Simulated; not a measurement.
Geometry relaxation, with input and output: Fe13Co3 (part 3 of 3)

Continued. System: Fe13Co3 (P4/mmm, 16 atoms in the cell). Method: DFT PBEsol, scalar-relativistic, plane waves, PAW, spin-polarised; cutoff 420 eV, 6×6×6 k-mesh, Gaussian smearing of 0.1 eV, collinear spins. The structure derives from a Materials Project entry. It belongs to a series of runs on one base structure; here: volume × 1.10, shape and atoms relaxed.

Geometry of the input (Å; fractional positions):
```
5.7835  0.0000  0.0000
0.0000  5.7835  0.0000
0.0000  0.0000  5.7729
Fe 0.5000  0.0000  0.5000
Fe 0.7496  0.2504  0.7506
Fe 0.2504  0.7496  0.2494
Fe 0.2504  0.7496  0.7506
Fe 0.2504  0.2504  0.7506
Fe 0.0000  0.0000  0.5000
Fe 0.7496  0.2504  0.2494
Fe 0.7496  0.7496  0.7506
Fe 0.7496  0.7496  0.2494
Fe 0.0000  0.5000  0.5000
Fe 0.5000  0.0000  0.0000
Fe 0.2504  0.2504  0.2494
Fe 0.0000  0.5000  0.0000
Co 0.0000  0.0000  0.0000
Co 0.5000  0.5000  0.5000
Co 0.5000  0.5000  0.0000
```

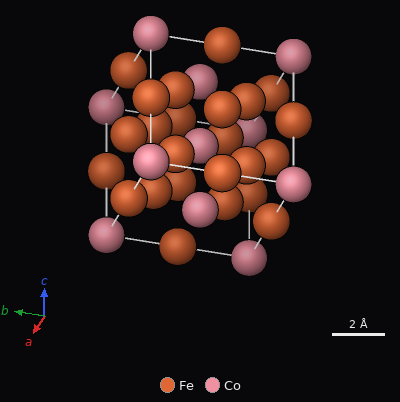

Fig. 1: The geometry at step 3 of the log (spheres-only view of the cell of the calculation, seen at an oblique angle).

## Output, continued
```
  k-point 2 ↑: bands = ["-78.8225", "-78.8216", "-78.8085", "-70.9861", "-70.9808", "-70.9773", "-70.9773", "-70.9752", "-70.9752", "-70.9733", "-70.9713", "-70.7276", "-70.7250", "-70.7189", "-70.6706", "-70.6682", "-42.2347", "-42.2148", "-42.2081", "-42.2081", "-42.2051", "-42.1995", "-42.1995", "-42.1846", "-42.1846", "-37.2518", "-37.2397", "-37.2345", "-37.2345", "-37.2206", "-37.2206", "-37.1967", "-37.1951", "-37.1951", "-37.1890", "-37.1876", "-37.1672", "-37.1497", "-37.1446", "-37.1426",
      "-37.1426", "-37.1360", "-37.1360", "-37.1336", "-37.1140", "-37.1048", "-37.1048", "-37.0650", "-37.0628", "-36.8921", "-36.8849", "-36.8849", "-36.8745", "-36.8745", "-36.8740", "-36.8552", "-36.8552", "-36.8485", "-36.8287", "-36.8287", "-36.8182", "-36.8099", "-36.8099", "-36.7891", "9.1282", "10.6088", "12.2148", "12.2892", "12.3086", "12.3086", "12.3704", "12.4186", "12.4186", "12.4459", "12.4499", "12.5318", "12.5354", "12.5387", "12.8281", "13.1374",
      "13.2215", "13.3186", "13.4986", "13.4986", "13.5291", "13.5291", "13.7263", "13.7844", "13.7844", "13.8573", "13.8745", "13.9690", "13.9690", "14.1190", "14.3022", "14.3022", "14.3035", "14.3591", "14.3591", "14.4775", "14.5535", "14.5535", "14.6390", "14.6390", "14.6748", "14.7319", "14.8094", "14.9066", "14.9066", "15.0680", "15.0760", "15.2120", "15.2616", "15.2789", "15.2789", "15.3506", "15.4187", "15.4187", "15.5384", "15.5384",
      "15.5700", "15.5700", "15.6448", "15.6448", "15.7047", "15.7747", "15.8043", "15.8604", "15.8648", "15.8686", "15.8847", "15.9295", "15.9695", "16.0522", "16.1443", "16.1839", "16.2004", "16.2004", "16.2845", "16.3467", "16.3467", "16.5336", "16.6808", "16.7642", "16.7642", "16.9025", "16.9548", "16.9700", "17.0130", "17.0130", "17.1923", "17.2760", "17.2760", "17.3115", "19.2624", "19.2624", "19.3649", "21.8722", "21.8722", "23.2635",
      "23.4908", "23.5633", "23.9980", "24.0558", "24.8742", "25.1058", "25.1058", "25.2032", "27.0924", "27.0924", "28.2755", "28.2755", "28.5906", "28.7662", "28.8504", "28.8504", "28.9436", "28.9964", "29.5721", "29.5721"]
  k-point 39 ↓: bands = ["-76.6049", "-76.5866", "-76.5830", "-67.9276", "-67.9276", "-67.9272", "-67.9272", "-67.9258", "-67.9231", "-67.9229", "-67.9228", "-67.8283", "-67.8283", "-67.8254", "-67.8254", "-67.7975", "-40.0628", "-40.0453", "-40.0409", "-40.0409", "-40.0255", "-40.0251", "-40.0251", "-40.0229", "-40.0229", "-34.2436", "-34.2423", "-34.2420", "-34.2401", "-34.2362", "-34.2360", "-34.2360", "-34.2325", "-34.2318", "-34.2318", "-34.2313", "-34.2251", "-34.2232", "-34.2182", "-34.2182",
      "-34.1727", "-34.1721", "-34.1721", "-34.1706", "-34.1705", "-34.1705", "-34.1678", "-34.1625", "-34.1625", "-34.0249", "-34.0218", "-34.0149", "-34.0124", "-34.0027", "-34.0027", "-34.0012", "-34.0011", "-34.0011", "-33.9949", "-33.9937", "-33.9933", "-33.9880", "-33.9785", "-33.9785", "11.9641", "11.9819", "12.0082", "12.1589", "12.1589", "12.1877", "12.1877", "12.2044", "15.0214", "15.0731", "15.0757", "15.0871", "15.1105", "15.1132", "15.1957", "15.1957",
      "15.2090", "15.2090", "15.2375", "15.2805", "15.2805", "15.3230", "15.3230", "15.3730", "15.4559", "15.4569", "15.5063", "15.5063", "15.5345", "15.5345", "15.5767", "15.6213", "15.6213", "15.8088", "15.8527", "15.8857", "15.8889", "15.8889", "15.9024", "15.9337", "15.9405", "15.9465", "15.9465", "15.9526", "15.9581", "15.9677", "15.9677", "15.9795", "18.0454", "18.0487", "18.0521", "18.0528", "18.0545", "18.0556", "18.3122", "18.3122",
      "18.3455", "18.3457", "18.3457", "18.3759", "18.3852", "18.4457", "18.4457", "18.6850", "18.6850", "18.6916", "18.7015", "18.7015", "18.7080", "18.7080", "18.7141", "18.7214", "18.7245", "18.7245", "18.7337", "18.7601", "18.7626", "18.7774", "18.7774", "18.7812", "18.9430", "18.9430", "19.0335", "19.0361", "19.0361", "19.0601", "19.0789", "19.1458", "24.3201", "24.4471", "24.4471", "24.4522", "24.4756", "24.4756", "24.4905", "24.5336",
      "24.5828", "24.5913", "24.6014", "24.6811", "24.6811", "24.7135", "24.7135", "24.7870", "26.1942", "26.2240", "26.2731", "26.5492", "26.5492", "26.6056", "26.6056", "26.6319", "32.6253", "32.6289", "32.6289", "32.6648"]
--- Relaxed structure (3 steps of the walk, 3 accepted, 1 SCFs on fresh bases) ---
  F+E_penalty+E_count = -73113.26670695 eV   max|allowed force component| = 4.753e-5 eV/Å   (the final SCF, on the basis selected at the relaxed cell)
  cell:  # Å, volume = 193.0931 Å³
    - [5.782158574719488, 3.793991253496766e-34, -1.2429838011456072e-32]
    - [3.793991253496766e-34, 5.782158574719488, 5.721097921939567e-34]
    - [-1.2407082301661767e-32, 5.710624121404398e-34, 5.775461952339878]
  atoms:
    - { symbol: Fe, position: [0.5, 1.1716631763881502e-21, 0.49999999999999994] }
    - { symbol: Fe, position: [0.7493614815958846, 0.2506385184041156, 0.7509680894861859] }
    - { symbol: Fe, position: [0.2506385184041156, 0.7493614815958846, 0.24903191051381385] }
    - { symbol: Fe, position: [0.2506385184041156, 0.7493614815958846, 0.7509680894861859] }
    - { symbol: Fe, position: [0.2506385184041156, 0.2506385184041156, 0.7509680894861859] }
    - { symbol: Fe, position: [-6.02558394277643e-35, 1.1716631763881397e-21, 0.49999999999999994] }
    - { symbol: Fe, position: [0.7493614815958846, 0.2506385184041156, 0.24903191051381385] }
    - { symbol: Fe, position: [0.7493614815958846, 0.7493614815958846, 0.7509680894861859] }
    - { symbol: Fe, position: [0.7493614815958846, 0.7493614815958846, 0.24903191051381385] }
    - { symbol: Fe, position: [2.8333211955172074e-36, 0.5, 0.49999999999999994] }
    - { symbol: Fe, position: [0.5, 1.1716631763881675e-21, 2.3476242250028957e-21] }
    - { symbol: Fe, position: [0.2506385184041156, 0.2506385184041156, 0.24903191051381385] }
    - { symbol: Fe, position: [-5.0365637894488446e-36, 0.5, 2.347624225002892e-21] }
    - { symbol: Co, position: [1.2329215474897773e-35, 1.1716631763881558e-21, 2.347624225002892e-21] }
    - { symbol: Co, position: [0.5, 0.5, 0.49999999999999994] }
    - { symbol: Co, position: [0.5, 0.5, 2.3476242250028973e-21] }
--- Löwdin populations: 16 sites ---
  site symbol       q [e]    m [muB]
     0     Fe     15.7943     2.5289
     1     Fe     15.7550     2.6629
     2     Fe     15.7550     2.6629
     3     Fe     15.7550     2.6629
     4     Fe     15.7550     2.6629
     5     Fe     15.7864     2.5445
     6     Fe     15.7550     2.6629
     7     Fe     15.7550     2.6629
     8     Fe     15.7550     2.6629
     9     Fe     15.7943     2.5289
    10     Fe     15.8111     2.4851
    11     Fe     15.7550     2.6629
    12     Fe     15.8111     2.4851
    13     Co     16.7276     1.7877
    14     Co     16.7375     1.7776
    15     Co     16.7431     1.7803
  spilling = 0.014496 (of n_electrons = 259.000000)
```

## Trajectory as extended XYZ (Å, eV, eV/Å), 4 frames, from step=1 to step=4
```
16
Lattice="5.7835 0.0000 0.0000 0.0000 5.7835 0.0000 0.0000 0.0000 5.7729" Properties=species:S:1:pos:R:3:forces:R:3 step=1 energy=-73113.26621 pressure_GPa=-16.02
Fe    2.8917    0.0000    2.8864    0.0000   0.0000   0.0000
Fe    4.3355    1.4480    4.3330   -0.0197   0.0197   0.0265
Fe    1.4480    4.3355    1.4399    0.0197  -0.0197  -0.0265
Fe    1.4480    4.3355    4.3330    0.0197  -0.0197   0.0265
Fe    1.4480    1.4480    4.3330    0.0197   0.0197   0.0265
Fe    0.0000    0.0000    2.8864    0.0000   0.0000   0.0000
Fe    4.3355    1.4480    1.4399   -0.0197   0.0197  -0.0265
Fe    4.3355    4.3355    4.3330   -0.0197  -0.0197   0.0265
Fe    4.3355    4.3355    1.4399   -0.0197  -0.0197  -0.0265
Fe    0.0000    2.8917    2.8864    0.0000   0.0000   0.0000
Fe    2.8917    0.0000    0.0000    0.0000   0.0000   0.0000
Fe    1.4480    1.4480    1.4399    0.0197   0.0197  -0.0265
Fe    0.0000    2.8917    0.0000    0.0000   0.0000   0.0000
Co    0.0000    0.0000    0.0000    0.0000   0.0000   0.0000
Co    2.8917    2.8917    2.8864    0.0000   0.0000   0.0000
Co    2.8917    2.8917    0.0000    0.0000   0.0000   0.0000
16
Lattice="5.7828 0.0000 0.0000 0.0000 5.7828 0.0000 0.0000 0.0000 5.7742" Properties=species:S:1:pos:R:3:forces:R:3 step=2 energy=-73113.26662 pressure_GPa=-16.01
Fe    2.8914    0.0000    2.8871    0.0000   0.0000   0.0000
Fe    4.3341    1.4487    4.3352   -0.0085   0.0085   0.0119
Fe    1.4487    4.3341    1.4390    0.0085  -0.0085  -0.0119
Fe    1.4487    4.3341    4.3352    0.0085  -0.0085   0.0119
Fe    1.4487    1.4487    4.3352    0.0085   0.0085   0.0119
Fe    0.0000    0.0000    2.8871    0.0000   0.0000   0.0000
Fe    4.3341    1.4487    1.4390   -0.0085   0.0085  -0.0119
Fe    4.3341    4.3341    4.3352   -0.0085  -0.0085   0.0119
Fe    4.3341    4.3341    1.4390   -0.0085  -0.0085  -0.0119
Fe    0.0000    2.8914    2.8871    0.0000   0.0000   0.0000
Fe    2.8914    0.0000    0.0000    0.0000   0.0000   0.0000
Fe    1.4487    1.4487    1.4390    0.0085   0.0085  -0.0119
Fe    0.0000    2.8914    0.0000    0.0000   0.0000   0.0000
Co    0.0000    0.0000    0.0000    0.0000   0.0000   0.0000
Co    2.8914    2.8914    2.8871    0.0000   0.0000   0.0000
Co    2.8914    2.8914    0.0000    0.0000   0.0000   0.0000
16
Lattice="5.7822 0.0000 0.0000 0.0000 5.7822 0.0000 0.0000 0.0000 5.7755" Properties=species:S:1:pos:R:3:forces:R:3 step=3 energy=-73113.26672 pressure_GPa=-16.00
Fe    2.8911    0.0000    2.8877    0.0000   0.0000   0.0000
Fe    4.3329    1.4492    4.3372    0.0000   0.0000   0.0000
Fe    1.4492    4.3329    1.4383    0.0000   0.0000   0.0000
Fe    1.4492    4.3329    4.3372    0.0000   0.0000   0.0000
Fe    1.4492    1.4492    4.3372    0.0000   0.0000   0.0000
Fe    0.0000    0.0000    2.8877    0.0000   0.0000   0.0000
Fe    4.3329    1.4492    1.4383    0.0000   0.0000   0.0000
Fe    4.3329    4.3329    4.3372    0.0000   0.0000   0.0000
Fe    4.3329    4.3329    1.4383    0.0000   0.0000   0.0000
Fe    0.0000    2.8911    2.8877    0.0000   0.0000   0.0000
Fe    2.8911    0.0000    0.0000    0.0000   0.0000   0.0000
Fe    1.4492    1.4492    1.4383    0.0000   0.0000   0.0000
Fe    0.0000    2.8911    0.0000    0.0000   0.0000   0.0000
Co    0.0000    0.0000    0.0000    0.0000   0.0000   0.0000
Co    2.8911    2.8911    2.8877    0.0000   0.0000   0.0000
Co    2.8911    2.8911    0.0000    0.0000   0.0000   0.0000
16
Lattice="5.7822 0.0000 0.0000 0.0000 5.7822 0.0000 0.0000 0.0000 5.7755" Properties=species:S:1:pos:R:3:forces:R:3 step=4 energy=-73113.26671 pressure_GPa=-16.00
Fe    2.8911    0.0000    2.8877    0.0000   0.0000   0.0000
Fe    4.3329    1.4492    4.3372    0.0000   0.0000   0.0000
Fe    1.4492    4.3329    1.4383    0.0000   0.0000   0.0000
Fe    1.4492    4.3329    4.3372    0.0000   0.0000   0.0000
Fe    1.4492    1.4492    4.3372    0.0000   0.0000   0.0000
Fe    0.0000    0.0000    2.8877    0.0000   0.0000   0.0000
Fe    4.3329    1.4492    1.4383    0.0000   0.0000   0.0000
Fe    4.3329    4.3329    4.3372    0.0000   0.0000   0.0000
Fe    4.3329    4.3329    1.4383    0.0000   0.0000   0.0000
Fe    0.0000    2.8911    2.8877    0.0000   0.0000   0.0000
Fe    2.8911    0.0000    0.0000    0.0000   0.0000   0.0000
Fe    1.4492    1.4492    1.4383    0.0000   0.0000   0.0000
Fe    0.0000    2.8911    0.0000    0.0000   0.0000   0.0000
Co    0.0000    0.0000    0.0000    0.0000   0.0000   0.0000
Co    2.8911    2.8911    2.8877    0.0000   0.0000   0.0000
Co    2.8911    2.8911    0.0000    0.0000   0.0000   0.0000
```

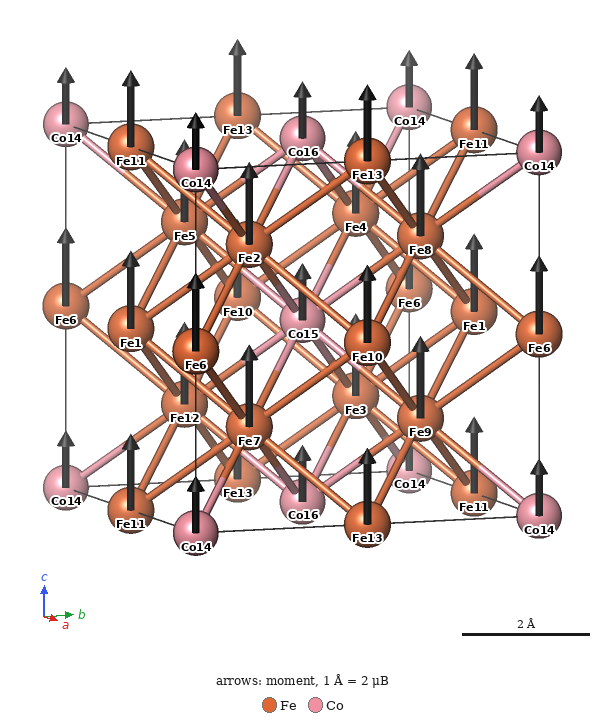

Fig. 2: Magnetic moments of the sites as black arrows (ball-and-stick view of the cell of the calculation, seen slightly off an axis; atoms are numbered from 1 in the order of the input); small moments hardly show. The run is collinear, so the axis drawn is arbitrary. Site moments: Fe2, Fe3, Fe4, Fe5, Fe7, Fe8 and 2 more (2.62 μB); Fe6 (2.51 μB); Fe1, Fe10 (2.48 μB); Fe11, Fe13 (2.44 μB); Co14, Co15 (1.82 μB); Co16 (1.81 μB). They are counted near the atoms and needn't add up to the moment of the cell.

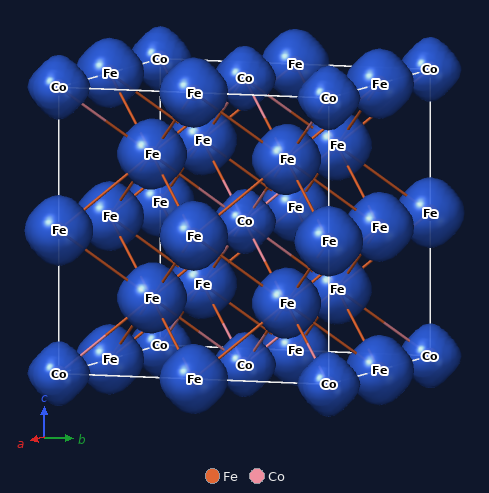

Fig. 3: Isosurface of the spin density at +0.5 e/Å³ (blue), seen slightly off an axis. Sticks mark near contacts. The outline is the cell set on symmetry axes. The cell of the calculation (16 atoms) carries 37.9 μB net. The fields are those of the smooth PAW valence density.

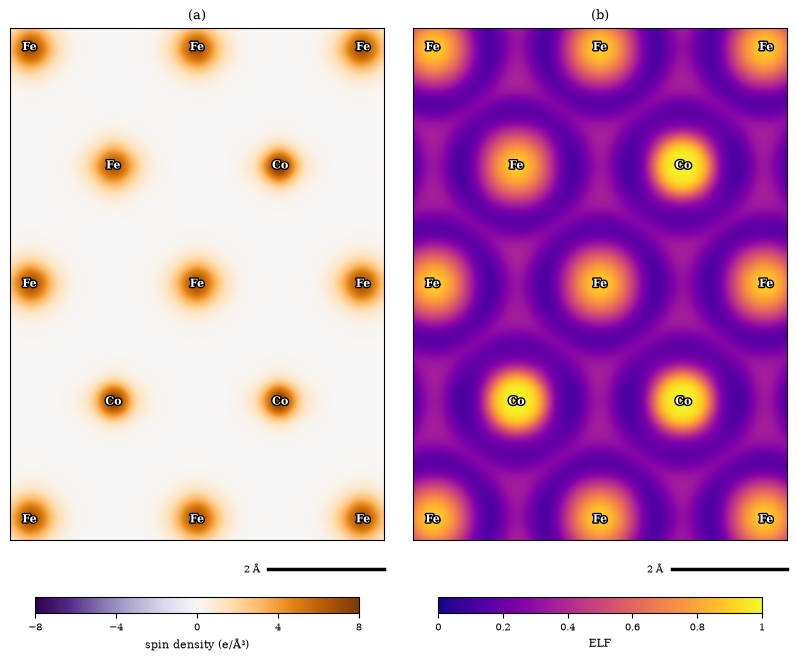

Fig. 4: (a) spin density; (b) electron localisation function on the (110) plane of the conventional cell. Fe–Co (2.50 Å): the ELF is about 0.25 at the midpoint (no shared electron pair). Fe–Fe (2.51 Å): the ELF is about 0.25 at the midpoint; no shared electron pair. The strong features right at Fe and Co lie inside the PAW spheres (semicore, d or f shells) and say nothing about bonding. The cell of the calculation (16 atoms) carries 37.9 μB net.

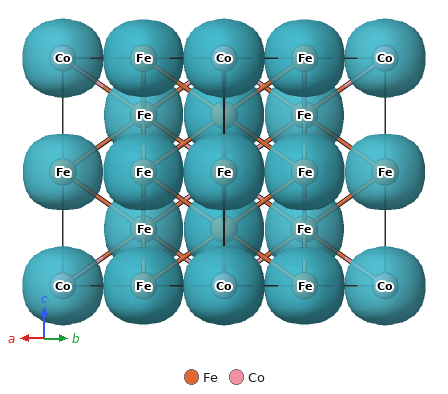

Fig. 5: Isosurface of the valence pseudo-density at 0.4 e/Å³ (cyan), seen along [110]. Sticks mark near contacts. The outline is the cell set on symmetry axes. At this value the density breaks into separate islands; it holds about 85 % of the electrons treated as valence (semicore included). It is pinched off along the Fe–Co (2.50 Å) and Fe–Fe (2.50 Å) contacts. On the grid the lowest density along these lines, outside the cores, is 0.33 e/Å³ (Fe–Co, 2.50 Å) and 0.33 e/Å³ (Fe–Fe, 2.50 Å).

## Results in brief

```csv
quantity,value
outcome,converged
space group (tolerance 0.01 Å),P4/mmm (123)
electrons treated,259
free energy,−73113.2667 eV
Fermi energy,17.015 eV
gap on the k-point mesh,none (metallic)
net moment of the cell,37.93 μB
integrated absolute moment,40.08 μB
pressure,−16.00 GPa
final volume,193.09 Å³
largest force (length of the vector) at the end,under 0.001 eV/Å
final cell,"a = 5.782 Å, b = 5.782 Å, c = 5.775 Å, α = 90.00°, β = 90.00°, γ = 90.00°"
hardware,"4 threads of Intel Xeon (Granite Rapids), 192 GiB of memory available, shared host"
wall time,2.9 min (CPU time 11 min)
peak memory,2.6 GiB
```

## Notes

The cell is under a tension of 16.0 GPa at this level, so it is not at its volume of zero pressure.
